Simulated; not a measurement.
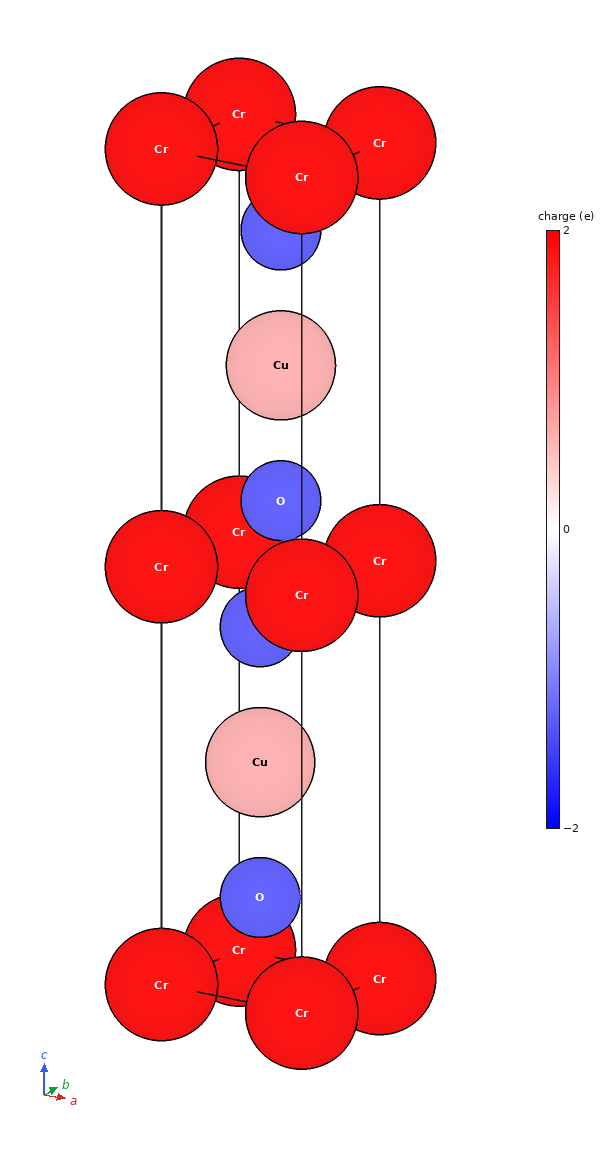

Drawn in the spheres-only manner and seen slightly off an axis. The edges of the simulation cell are marked. The atoms of this CrCuO2 cell are coloured by their Bader charge.

Level of theory and settings: DFT, PAW plane waves, r2SCAN, plane waves up to 500 eV, a 9×9×2 k-point mesh, Fermi-Dirac smearing of 0.1 eV, collinear spins. The state is antiferromagnetic.

### Give the charges by element.

Most positive: Cr; most negative: O. Charges: about Cr +1.8 e; Cu +0.6 e; O -1.2 e.

The model is a structure as deposited in the Crystallography Open Database, scaled to 100.7 % of the listed volume; its atoms and cell weren't optimised. The program was used for an electronic-structure calculation on it.

The run behind this (8 atoms in its input) took 4.5 min (wall time) on one thread (processor not recorded). The program was a development build.
